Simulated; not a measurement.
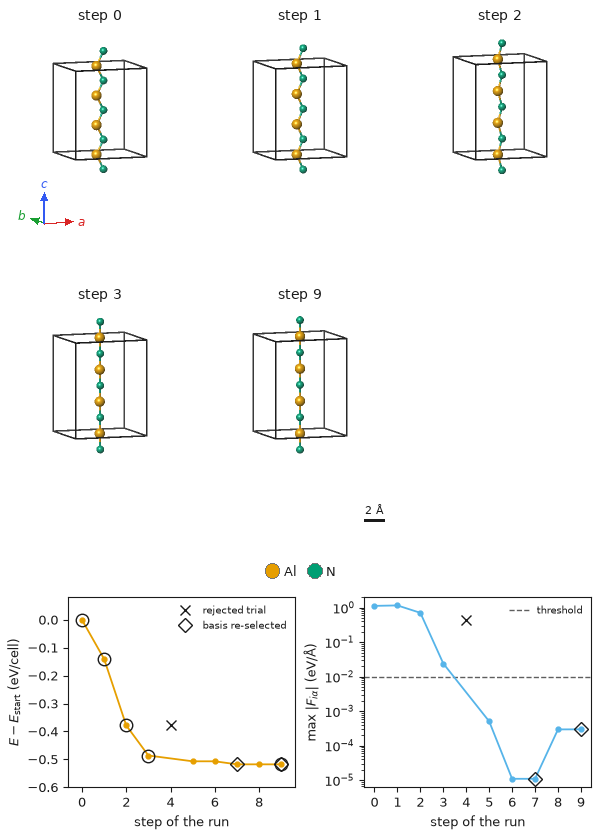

Frames of a relaxation of a wire of composition AlN, marked on the history of the run. Style: ball-and-stick. Shown: the 3 repeat of the cell, with the vacuum cut short, slightly off an axis.

Case: zigzag chain of atoms.

Computed with an electronic-structure code, DFT PBEsol, scalar-relativistic, plane waves, PAW.

Input file:
```yaml
crystal:
  lattice:
    - [9.8, 0.0, 0.0]
    - [0.0, 9.3, 0.0]
    - [0.0, 0.0, 3.0706345416]
  atoms:
    - { symbol: Al, position: [0.4608337431, 0.5, 0.0], spin: 0.5 }
    - { symbol: "N", position: [0.5391662569, 0.5, 0.5], spin: 0.5 }
basis:
  ecutwfc: 420
kpoints:
  mp_grid: { grid: [1, 1, 21] }
hamiltonian:
  xc: pbesol
scf:
  occupations: { method: gaussian, width: 0.05 }
output:
  forces: true
  stress: true
  eigenvalues: true
  populations: true
  write_density: true
  write_potential: true
  elf: true
  volumetric_format: npy
magnetization:
  spin_polarized: true
relax:
  adjacent_minimum: "off"
  f_tol: 0.01
  max_steps: 45
  cell: { fix: [a, b, alpha, beta, gamma], stress_tol: 0.03 }
```

Launched with:
```bash
dft run input.yaml --threads 2 --pin off --max-ram 5120MiB --backend cpu --events-out ev --progress --plain --runs-dir out
```

Question: Describe the path.

Answer: After 6 accepted moves (9 points after the start) the energy has fallen by 0.518 eV per cell of the calculation. The largest force component goes from 1.1 to 0.0003 eV/Å. The line search rejected the trial step at point 4 of the run, counted from 0. The SCF was repeated twice at an unchanged geometry on a basis and grid sized afresh for the cell, which shifted the energy by 10.9 meV per cell of the calculation at most. The largest moves relative to the structure's centre, 0.38 Å, are those of Al1 and N2. Largest moves by element: Al 0.38 Å, N 0.38 Å. Along the periodic axis the drawn cell goes c 9.212 → 10.102 Å (+9.7 %). Among the contacts that change: Al1–N2 1.717 → 1.684 Å. Among the angles between lasting bonds that change: Al1–N2–Al1 126.9° → 180.0°, N2–Al1–N2 126.9° → 180.0°. The program noted that the starting moments weren't kept. The run took 5 min on 2 threads of Intel(R) Xeon(R) Processor @ 2.50GHz (Skylake/Cascade Lake), on a shared host, peak memory 0.51 GiB. Energy changes below include the shifts from bases selected anew. From step 0 to 1: Al and N atoms move most (0.03 Å), energy −0.140 eV per cell of the calculation. From step 1 to 2: Al and N atoms move most (0.12 Å), energy −0.238 eV per cell of the calculation. From step 2 to 3: Al and N atoms move most (0.20 Å), energy −0.108 eV per cell of the calculation. From step 3 to 9: Al and N atoms move most (0.03 Å), energy −31.7 meV per cell of the calculation.

| step | E − E(0), meV/atom | largest force component, eV/Å | note |
| --- | --- | --- | --- |
| 0 | 0.00 | 1.1306 |  |
| 1 | -70.09 | 1.1661 |  |
| 2 | -189.12 | 0.7113 |  |
| 3 | -243.06 | 0.0242 |  |
| 4 | -189.15 | 0.4494 | rejected |
| 5 | -253.42 | 0.0005 |  |
| 6 | -253.42 | 0.0000 |  |
| 7 | -258.85 | 0.0000 | same geometry, new basis |
| 8 | -258.86 | 0.0003 |  |
| 9 | -258.89 | 0.0003 | same geometry, new basis |
